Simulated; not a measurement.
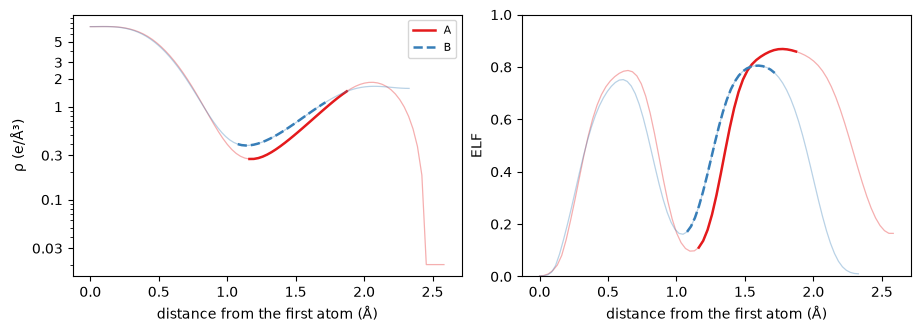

The picture shows: Sc2CCl2. Valence charge density (pseudo) and electron localisation function along straight lines between neighbouring atoms. Thin, pale parts lie inside the atomic spheres.

Space group P-3m1; a cell that goes back to a database of computed crystals (as listed there, or changed since), not necessarily the ambient phase; started from the database structure prototype, which need not be the ambient phase.

These are results of an electronic-structure code, DFT, r2SCAN+rVV10, plane waves, PAW, not measurements.

In a PAW calculation such maps are meaningful between the atoms, not at the nuclei.

```xyz
5
Lattice="3.4272 0.0000 0.0000 -1.7136 2.9681 0.0000 0.0000 0.0000 8.8655" Properties=species:S:1:pos:R:3 pbc="T T T"
Sc    1.7136    0.9893    5.6605
Sc    0.0000    1.9787    3.2050
C     0.0000    0.0000    4.4327
Cl    1.7136    0.9893    1.5438
Cl    0.0000    1.9787    7.3217
```

Question: Which curve belongs to which contact (Sc–C and Sc–Cl)? The first atom named is at distance zero.

Answer: Curve A: Sc–Cl (2.58 Å): the density is about 0.31 e/Å³ at the midpoint; the ELF peaks at about 0.85 in the valence shell of Cl, 0.8 Å from its nucleus, and is about 0.30 at the midpoint. Curve B: Sc–C (2.33 Å): the density is about 0.38 e/Å³ at the midpoint; the ELF peaks at about 0.80 in the valence shell of C, 0.7 Å from its nucleus, and is about 0.25 at the midpoint.

Timing: the r2SCAN+rVV10 relaxation behind this (5 atoms in its input) took 77 s of wall time on 2 threads of Arm Neoverse V2, with a peak memory of 0.84 GiB. The command was `dft run input.yaml --threads 2 --pin off --max-ram 2211MiB --backend cpu --events-out ev --progress --plain --runs-dir out`. The host was shared, and the program was a development build.
